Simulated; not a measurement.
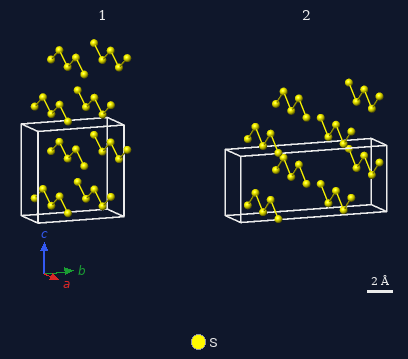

Two geometries of crystalline S (a generated structure, set up in Cmce), drawn at one scale. One is the start of a relaxation, the other its converged end. A ball-and-stick model of the conventional cell (2 times the calculation's cell), repeated 2 × 1 × 2 with one cell outlined, seen slightly off an axis. Lengths and directions refer to the drawn axes.

These are results of DFT r2SCAN, scalar-relativistic, plane waves, PAW, not measurements. (plane-wave cutoff 500 eV; k-point mesh 14 × 14 × 8; occupations gaussian; smearing width 0.1 eV; no spin polarisation; cell and atoms relaxed; force threshold 0.01 eV/Å; at most 60 steps)

Which geometry has the lower energy?

Structure 1 is the relaxed one. Case: P → S on all its sites, cell and atoms relaxed. The largest moves relative to the cell, 0.36 Å, are those of S atoms. The volume changes by −11.3 %, with a 3.290 → 3.573 Å (+8.6 %), b 12.849 → 7.573 Å (−41.1 %), c 5.487 → 7.601 Å (+38.5 %). Some distances before and after: S–S 2.102 → 2.091 Å. Among the angles between lasting bonds that change: S–S–S 103.0° → 117.4°. The space group stays Cmce (No. 64). Over 16 accepted moves (22 points after the start) the energy falls by 47.6 meV per atom. The largest force component goes from 0.28 to 0.0021 eV/Å. The pressure goes from 0.23 to 0.01 GPa. The line search rejected the trial steps at points 1, 10, 15, 16 of the run, counted from 0. At 2 points the geometry stayed and the basis and grid were re-selected for the new cell (energy shift of 2.3 meV per atom at most each time).

The r2SCAN cell relaxation behind this (4 atoms in its input) took 12 min on one thread of Intel Xeon 6975P-C (Granite Rapids), with a peak memory of 1.1 GiB. Launch command: `dft run input.yaml --threads 1 --pin off --max-ram 2560MiB --backend cpu --events-out ev --progress --plain --runs-dir out`. The host was shared, and the program was a development build.
